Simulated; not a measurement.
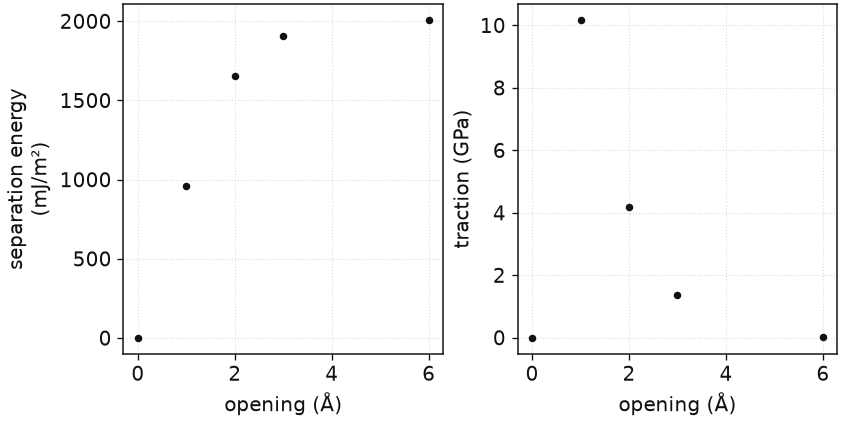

The picture above shows the separation energy and traction against opening for SnAu, space group P6_3/mmc (No. 194).

Starting cell:
```
CELL_PARAMETERS angstrom
-2.17766 -3.77181 0.00000
2.17766 -3.77181 0.00000
0.00000 0.00000 11.21403
ATOMIC_POSITIONS crystal
Sn 0.66667 0.66667 0.06250
Sn 0.66667 0.66667 0.56250
Sn 0.33333 0.33333 0.31250
Sn 0.33333 0.33333 0.81250
Au 0.00000 0.00000 0.93750
Au 0.00000 0.00000 0.43750
Au 0.00000 0.00000 0.18750
Au 0.00000 0.00000 0.68750
```

How it was computed, with an electronic-structure code: rigid opening of a crystal across a plane by lengthening cell vector c along the normal, one cut a cell, unrelaxed, by plane-wave density functional theory with PAW datasets, free energies less that of the undisturbed cell; scalar-relativistic. Level: r2SCAN, no spin polarisation.

- wave cutoff: 500 eV
- k mesh: 12×12×5
- occupations: Gaussian
- smearing width: 0.15 eV
- k shift: (0, 0, 0) (mesh steps)
- start: relaxed
- height of the cut: 0 (fraction of cell vector c)

The point at opening 0.5 Å is left out of the plot. What does the calculation give there?

```
opening (Å)  separation energy (mJ/m²)  traction (GPa)
        0.5                      393.9           11.62
```

Time and hardware: 6 of the runs behind this (r2SCAN single point; inputs of 8 atoms) needed 27 to 81 s of wall time each (median 58 s), on 2 threads of Intel Xeon 6975P-C (Granite Rapids). Launch command: `dft run input.yaml --threads 2 --pin off --max-ram 5120MiB --backend cpu --events-out ev --progress --plain --runs-dir out`. The hosts were shared, and the program was a development build.
